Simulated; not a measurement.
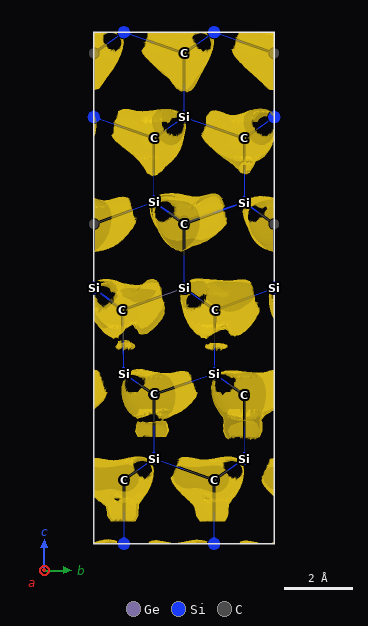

Figure 1: Ge on a silicon site in SiC (48-site supercell, charge +1 at the neutral defect's positions). Change of density from the neutral defect, for each electron removed, positive where density is lost: yellow surfaces at +0.003, none at −0.003 1/Å³, in the supercell (defect at the centre) seen along the a axis (the regions close to the nuclei are left out). Cores are masked to 0.8 Å (Ge), 0.8 Å (Si) and 0.6 Å (C).

Host space group Cmc2_1; k mesh 2×2×2, Gaussian smearing of 0.05 eV; spin-polarised; the charge is compensated by a uniform background, with no correction for the cell's size. Periodic copies of the defect are only 6.2 Å apart, so its states may overlap. The defect started at one place with small seeded moments; other sites and spin states weren't tried.

These are results of an electronic-structure code, DFT PBE, scalar-relativistic, plane waves, PAW, not measurements.

Core electrons are frozen (PAW), so the fields are smoothed inside the atomic spheres.

Does the defect hold the charge?

Answer. The map is the change of the whole density, so it holds the host's screening as well as the carrier: under 10 % of it stands above the even share that like atoms far from the site hold, and about 15 % lies on the five atoms within 2.0 Å of the site, out of 48.
- Shares are sums over atomic cells sized by the Bader volumes.
- Neither charge state keeps a moment in this calculation; in the one with an odd electron count both spins share partly filled bands, which isn't shown to be the ground state.
- The charged cell has no gap at its Fermi level and the moment changes by less than the charge: the charge is exchanged largely with partly filled bands or levels, so in this small cell it isn't a clean charge state of the defect, whatever the isolated defect does.

Cost: 4 timed runs behind this (inputs of 48 atoms) took 5.4 s to 3.5 min of wall time each, on 4 threads of Arm Neoverse V1. Launch command: `dft run input.yaml --threads 4 --pin off --max-ram 10240MiB --backend cpu --events-out ev --progress --plain --runs-dir out`. The machines were shared, and the program was a development build.
